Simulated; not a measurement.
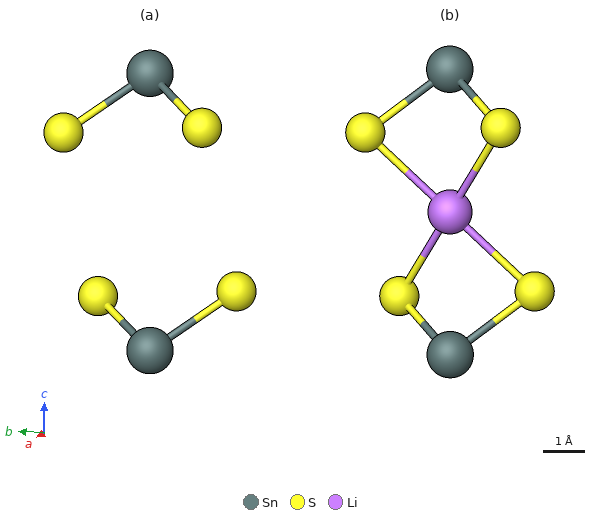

Left: perfect SnS$_{2}$. Right: the same region with one point defect, after relaxing the atoms in a supercell of 48 sites. The picture is a ball-and-stick view of the atoms within 4.6 Å of one point, in a slice 4.2 Å thick across the line of sight, seen from a free direction.

The calculation used DFT PBE, scalar-relativistic, plane waves, PAW. Set-up: plane-wave cutoff 420 eV; k-point mesh 2 × 2 × 2; occupations gaussian; smearing width 0.01 eV; no spin polarisation. The cell is small and the k-mesh coarse, so the numbers are rough. A uniform background neutralises the charged cell. The axes drawn are those of the host's conventional cell.

> Which defect is it?

An extra lithium atom is put between the host's atoms (an interstitial).

The charge state of the cell is +1.

> How does the lattice respond?

The Li atom starts with 6 S at 2.88 Å, 2 Sn at 3.41 Å around its place and ends with 6 S at 2.82 to 2.85 Å. Of the host's atoms, a tin atom moves furthest from its site, by 0.10 Å.

Wall-clock times, where recorded: PBE single point (48 atoms), 72 s; PBE relaxation (49 atoms), 2.9 min. They ran on 4 threads of Arm Neoverse V1. This isn't a like-for-like benchmark. The machines were shared with other jobs. The program was a development build.
